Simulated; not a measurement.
## Electronic structure of SiRh in real space

```xyz
8
Lattice="5.5381 0.0000 0.0000 0.0000 3.0615 0.0000 0.0000 0.0000 6.3677" Properties=species:S:1:pos:R:3 pbc="T T T"
Si    1.0251    0.7654    2.8266
Si    4.5130    2.2962    3.5411
Si    3.7942    0.7654    0.3572
Si    1.7440    2.2962    6.0105
Rh    0.0178    0.7654    5.0819
Rh    5.5203    2.2962    1.2858
Rh    2.7869    0.7654    4.4697
Rh    2.7512    2.2962    1.8980
```

Space group Pnma; a cell that goes back to a database of computed crystals (as listed there, or changed since), not necessarily the ambient phase; computed without spin polarisation.

The calculation used DFT PBEsol, scalar-relativistic, plane waves, PAW.

The density is the valence pseudo-density of a PAW calculation; it isn't the true density close to the nuclei.

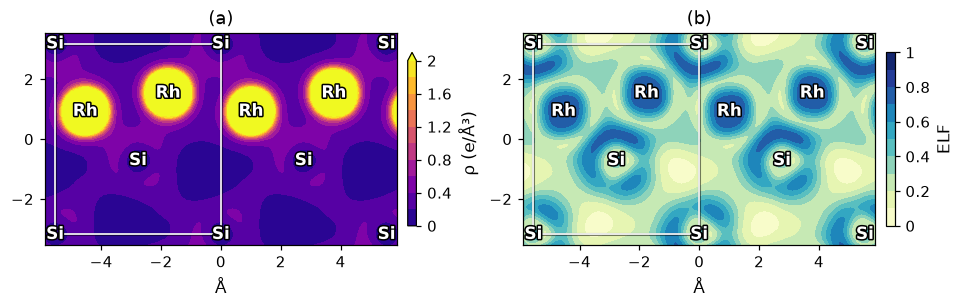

Figure 1. (a) valence electron density; (b) electron localisation function on the (010) plane of the conventional cell.

Question: Read the bonding off the picture.

Answer: The section cuts through Si and Rh sites.
Si–Rh (2.41 Å): ρ is about 0.54 e/Å³ halfway; the ELF peaks at about 0.75 in the valence shell of Si, 0.8 Å from its nucleus, and is about 0.45 at the midpoint.
Si–Rh (2.47 Å): ρ is about 0.5 e/Å³ halfway; the ELF peaks at about 0.75 in the valence shell of Si, 0.9 Å from its nucleus, and is about 0.45 at the midpoint.
Between the atoms the lowest density in this plane is 0.08 e/Å³.
The features right at Rh lie inside the PAW spheres, where the map follows smoothed inner orbitals and isn't to be read closely.

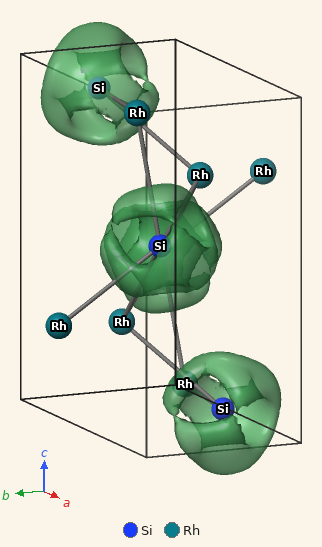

Figure 2. Isosurface of the ELF at 0.6 (green), seen at an oblique angle. Only the valence region is drawn (cores and ρ < 0.01 e/Å³ removed). Sticks mark near contacts.

Question: Where are the electrons localised?

Answer: At this value the surface marks out four regions wrapped around Si (the valence shell of each), counted in one cell of 8 atoms. Regions shared between cells count once.

Question: Metal or insulator at this level of theory?

Answer: It is metallic or semimetallic at this level of theory: no gap opens.

The PBEsol cell relaxation behind this (8 atoms in its input) took 40 s (wall time) on 4 threads of AMD EPYC 7R13 (Zen 3), with a peak memory of 0.84 GiB. Launch command: `dft run input.yaml --threads 4 --pin off --max-ram 10240MiB --backend cpu --events-out ev --progress --plain --runs-dir out`. The host was shared with other jobs. The program was a development build.
